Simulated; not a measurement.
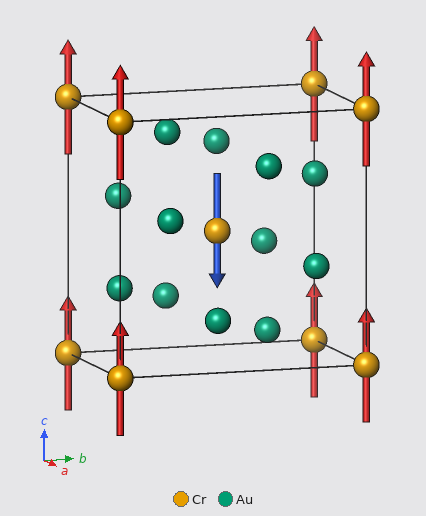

View slightly off an axis, drawn as a spheres-only model. The lines enclose the cell (the run's own, in a reduced setting); boundary atoms appear with their images. Arrows are the site magnetic moments above 0.25 μB; longer means larger, and red and blue are up and down (without spin-orbit coupling the axis itself is arbitrary).

This is the state reached for CrAu₄. Theory: DFT PBE, scalar-relativistic, plane waves, PAW. Numerical settings: 420 eV cutoff, k-points about 0.38 Å⁻¹ apart, Gaussian smearing of 0.05 eV, collinear spins.

### How are the moments ordered?

Antiferromagnetic (within this cell). Site moments: 1 Cr +3.7 μB and 1 Cr −3.7 μB. The net spin moment of the whole cell is 0.0 μB.

The cell started as a structure listed in the Materials Project. The cell was then strained or its atoms displaced on purpose. It was relaxed at fixed volume with the program, DFT PBE, scalar-relativistic, plane waves, PAW.

At this level of theory the run's own cell isn't at rest (stretched, at -5 GPa), so its distances can differ from those at equilibrium, the more so the softer the solid, and its magnetic state may change on relaxation.

Cost: the PBE fixed-volume relaxation behind this (10 atoms in its input) took 91 s of wall time on 4 threads of Arm Neoverse V2, with a peak memory of 1.7 GiB. Command: `dft run input.yaml --threads 4 --pin off --max-ram 7168MiB --backend cpu --events-out ev --progress --plain --runs-dir out`. The host was shared, so the time is rough. The program was a development build.
